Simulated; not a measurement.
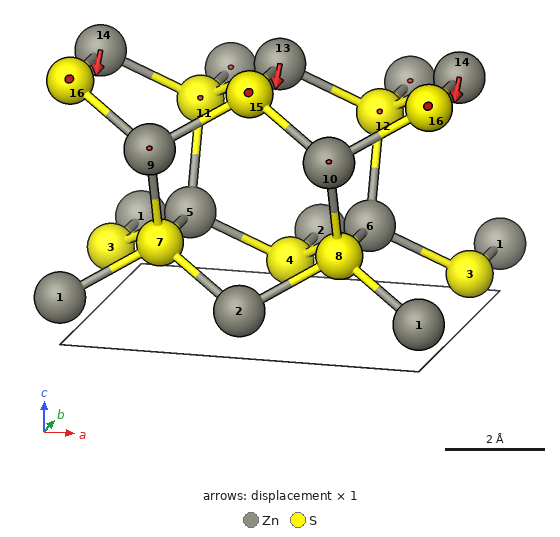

A constrained relaxation of a slab of composition ZnS (cut from the P6_3mc phase). The starting structure is drawn; red arrows show the displacements, at their true length.

The picture is a ball-and-stick view of the cell of the calculation, outlined in the plane, without the vacuum (origin shifted), seen slightly off an axis.

Case: clean slab, lower planes held. The slab is the (1 0 0) face of ZnS. 8 atoms are held fixed.

Level of theory: DFT PBE+D3(BJ), scalar-relativistic, plane waves, PAW. Settings: plane-wave cutoff 420 eV; k-point mesh 2 × 3 × 1; occupations gaussian; smearing width 0.05 eV; no spin polarisation; dipole correction; atoms relaxed in a fixed cell; force threshold 0.03 eV/Å; at most 70 steps.

> Atoms of which element are displaced furthest, and by how much?

Zinc: up to 0.59 Å, against 0.22 Å for sulfur.

> Describe the change and its energy.

Over 4 geometry steps the energy falls by 0.940 eV per cell of the calculation. Largest force component left free by the constraints: 1.2 eV/Å at the start, 0.016 eV/Å at the end. The largest moves, 0.59 Å, are those of Zn13 and Zn14. Zn13 goes at 39° to the normal (−c side). By element the largest moves are Zn 0.59 Å, S 0.22 Å. The cell stays as it was. Some distances before and after: Zn13–S15 2.331 → 2.210 Å, S7–Zn9 2.328 → 2.429 Å, S11–Zn13 2.328 → 2.268 Å, Zn5–S11 2.328 → 2.383 Å. Among the angles between lasting bonds that change: Zn6–S12–Zn13 109.2° → 94.9°, S11–Zn14–S16 109.8° → 122.5°, Zn9–S16–Zn14 109.8° → 97.9°.

A run of the PBE+D3(BJ) relaxation behind this (16 atoms in its input) took 79 s of wall time on 4 threads of Intel Xeon at 2.7 GHz, with a peak memory of 1.6 GiB. Launch command: `dft run input.yaml --threads 4 --pin off --max-ram 10240MiB --backend cpu --events-out ev --progress --plain --runs-dir out`. The host was shared, so the time is rough. The program was a development build.
